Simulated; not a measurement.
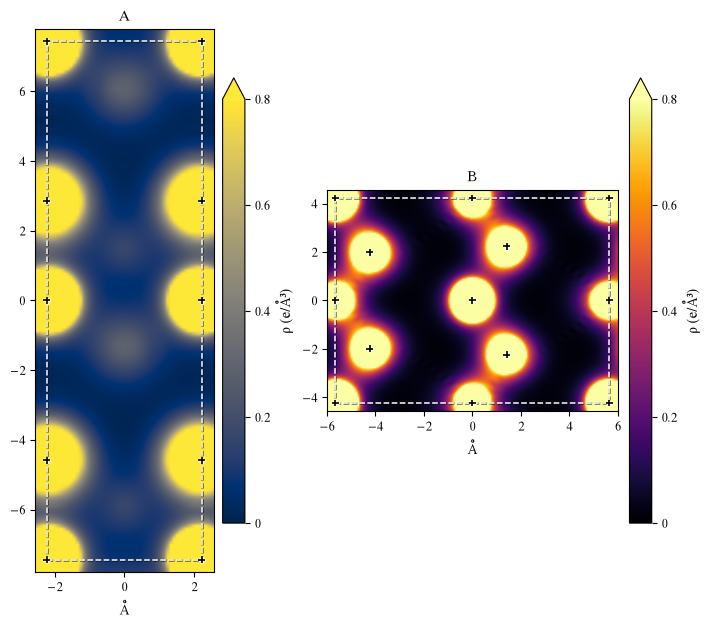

The valence electron density of 2 systems, each on a plane through atoms (crosses mark nuclei in the plane).

Level of theory: DFT, r2SCAN, plane waves, PAW.

System 1: CdGeAs$_{2}$, the (110) plane of the conventional cell. Space group I-42d; a cell that goes back to a database of computed crystals (as listed there, or changed since), not necessarily the ambient phase; started from the database structure prototype, which need not be the ambient phase.

```
CELL_PARAMETERS angstrom
5.98021 0.00000 0.00000
0.00000 5.98021 0.00000
0.00000 0.00000 11.30382
ATOMIC_POSITIONS crystal
Cd 0.50000 0.00000 0.25000
Cd 0.00000 0.50000 0.75000
Cd 0.00000 0.00000 0.50000
Cd 0.50000 0.50000 0.00000
Ge 0.00000 0.00000 0.00000
Ge 0.50000 0.50000 0.50000
Ge 0.00000 0.50000 0.25000
Ge 0.50000 0.00000 0.75000
As 0.22134 0.75000 0.12500
As 0.72134 0.25000 0.62500
As 0.25000 0.27866 0.37500
As 0.75000 0.77866 0.87500
As 0.77866 0.25000 0.12500
As 0.27866 0.75000 0.62500
As 0.25000 0.22134 0.87500
As 0.75000 0.72134 0.37500
```

System 2: AgI, the (100) plane of the conventional cell. Space group P6₃mc; a cell that goes back to a database of computed crystals (as listed there, or changed since), not necessarily the ambient phase; started from the database structure prototype, which need not be the ambient phase.

```
CELL_PARAMETERS angstrom
4.44106 0.00000 0.00000
-2.22053 3.84607 0.00000
0.00000 0.00000 14.88056
ATOMIC_POSITIONS crystal
Ag 0.00000 0.00000 0.32371
Ag 0.66667 0.33333 0.42639
Ag 0.33333 0.66667 0.92639
Ag 0.00000 0.00000 0.82371
I 0.00000 0.00000 0.01601
I 0.66667 0.33333 0.23389
I 0.33333 0.66667 0.73389
I 0.00000 0.00000 0.51601
```

Match each panel to its system.

Answer. Panel A is system 2, AgI: the plane holds Ag and I. Ag–I (2.86 Å): ρ at the midpoint is about 0.3 e/Å³. Panel B is system 1, CdGeAs$_{2}$: the plane holds Cd, Ge and As. Ge–As (2.45 Å): ρ at the midpoint is about 0.54 e/Å³.

Wall-clock times with 8 atoms in the input: r2SCAN single point, 28 s; r2SCAN relaxation, 2.8 min. They ran on 2 threads of AMD EPYC 7R13 (Zen 3). Launch command: `dft run input.yaml --threads 2 --pin off --max-ram 29491MiB --backend cpu --events-out ev --progress --plain --runs-dir out`. This isn't a like-for-like benchmark. The hosts were shared, and the program was a development build.
